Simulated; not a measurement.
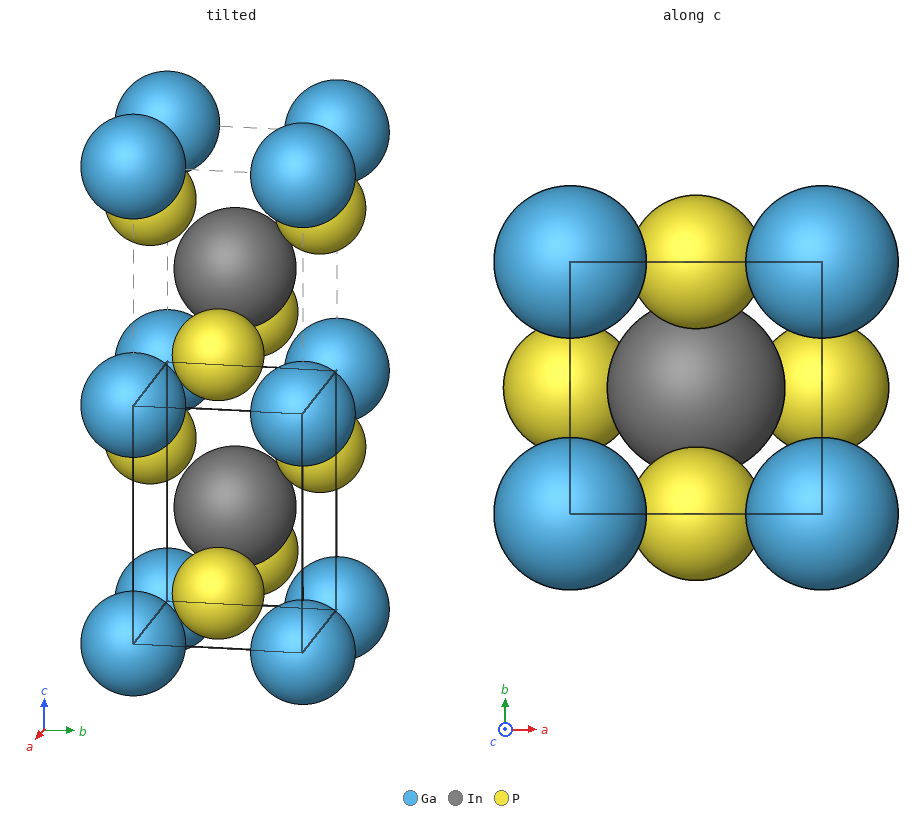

Drawn in the space-filling manner and seen slightly off an axis and along the c axis. The conventional unit cell (solid box) is repeated to 1×1×2 cells. Cell: a = 3.993 Å, b = 3.993 Å, c = 5.688 Å, α = 90.00°, β = 90.00°, γ = 90.00°.

- The formula is InGaP2.
- Symmetry: P-4m2 (No. 115), primitive tetragonal lattice.
- Counting shared atoms by their share gives 1 In, 1 Ga, 2 P, or 4 atoms.
- The coordination shell of Ga holds four P in a tetrahedral arrangement at about 2.4 Å. Each In atom has four P in a tetrahedral arrangement at about 2.5 Å around it. The P atoms are each bonded to two Ga and two In in a tetrahedral arrangement (about 2.4 Å to Ga, 2.5 Å to In).

Origin of the cell: a structure listed in the Materials Project, with elements exchanged, so it need not be a known form of the compound. Earlier steps of the study may have refined or changed the cell and positions. It was run through an electronic-structure code as a DFT input.

The run behind this (8 atoms in its input, 3 SCF iterations) took 2 min (wall time) on one thread of Arm Neoverse V1, with a peak memory of 0.51 GiB. The host was shared, so the time is rough. The program was a development build.
